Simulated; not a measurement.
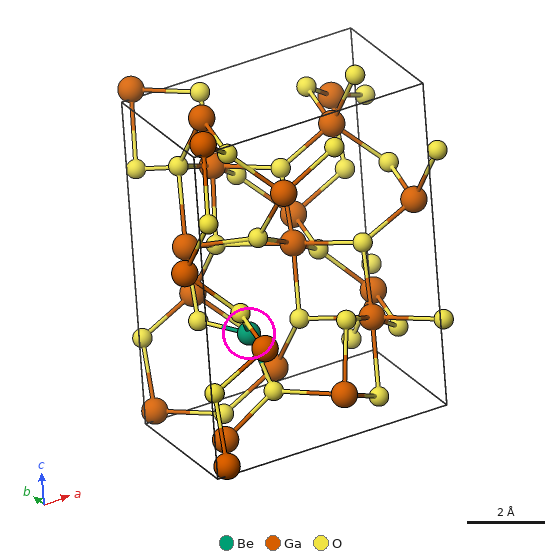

Shown here is a ball-and-stick view of the crystal, taken slightly off an axis. The parallelepiped is the supercell. The host is Ga₂O₃, in a cell of 40 sites, and the cell carries a charge of -1. A ring marks the defect's site.

**Describe the defect.**

Beryllium on a gallium site (a substitutional impurity). It is bonded to three O at about 1.6 Å.

The atoms were relaxed in the host's cell with DFT PBEsol, scalar-relativistic, plane waves, PAW.

The PBEsol relaxation behind this (40 atoms in its input) needed 1.9 min of wall time on 8 threads of Arm Neoverse V2, with a peak memory of 2 GiB. The machine was shared with other jobs. The program was a development build.
